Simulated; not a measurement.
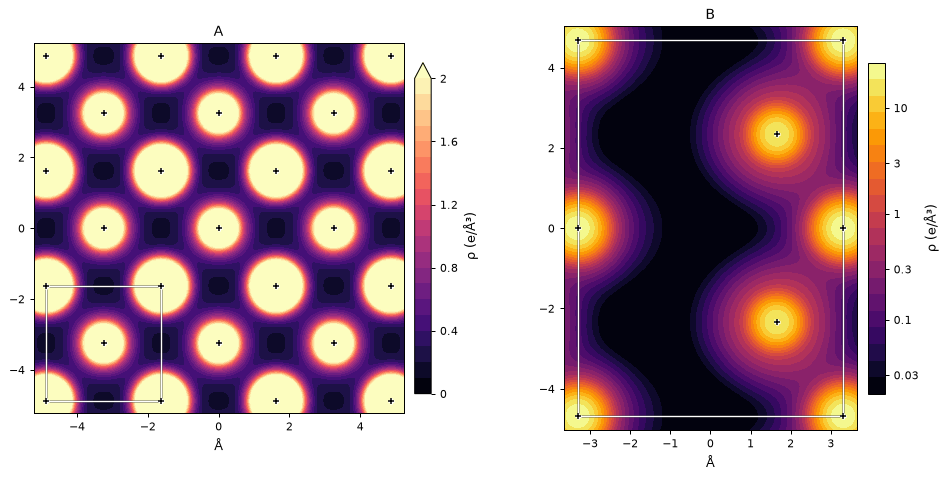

The valence pseudo-density of 2 systems, each on a plane through atoms (crosses mark nuclei in the plane).

These are results of DFT PBE, scalar-relativistic, plane waves, PAW, not measurements.

System 1: ZrN, the (001) plane of the conventional cell. Space group I4mm; changed on purpose from its base cell (mode 4 frozen in at -0.019 Å, strain +e along z and -e/2 along x and y +0.0000); computed without spin polarisation; PAW files of the earlier set (soft_1).

```
Zr N
1.0
     0.00000   -2.29751   -2.29751
     0.00000    2.29751   -2.29751
     4.59503    0.00000    0.00000
Zr N
2 2
Direct
  0.50000 0.50000 0.50063
  0.00000 0.00000 0.00063
  0.50000 0.50000 0.99587
  0.00000 0.00000 0.49587
```

System 2: CdTe, the (011) plane of the conventional cell. Space group F-43m; PAW files of the earlier set (soft_1).

```
Cd Te
1.0
     6.61775    0.00000    0.00000
     0.00000    0.00000   -6.61775
     0.00000    6.61775    0.00000
Cd Te
4 4
Direct
  0.50000 0.50000 0.00000
  0.00000 0.50000 0.50000
  0.00000 0.00000 0.00000
  0.50000 0.00000 0.50000
  0.75000 0.75000 0.25000
  0.25000 0.75000 0.75000
  0.25000 0.25000 0.25000
  0.75000 0.25000 0.75000
```

Question: Match each panel to its system.

Answer: Panel A is system 1, ZrN: the plane holds Zr and N. Zr–N (2.30 Å): the density is about 0.45 e/Å³ at the midpoint. Panel B is system 2, CdTe: the plane holds Cd and Te. Cd–Te (2.87 Å): ρ at the midpoint is about 0.32 e/Å³.

Cost: of two timed runs behind this (PBE single point; inputs of 2 atoms), the shorter took 6.5 s of wall time and the longer 11 s, on one thread of AMD EPYC 7R43 (Zen 3). Launch command: `dft run input.yaml --threads 1 --pin off --max-ram 2048MiB --backend cpu --events-out ev --progress --plain --runs-dir out`. The hosts were shared with other jobs. The program was a development build.
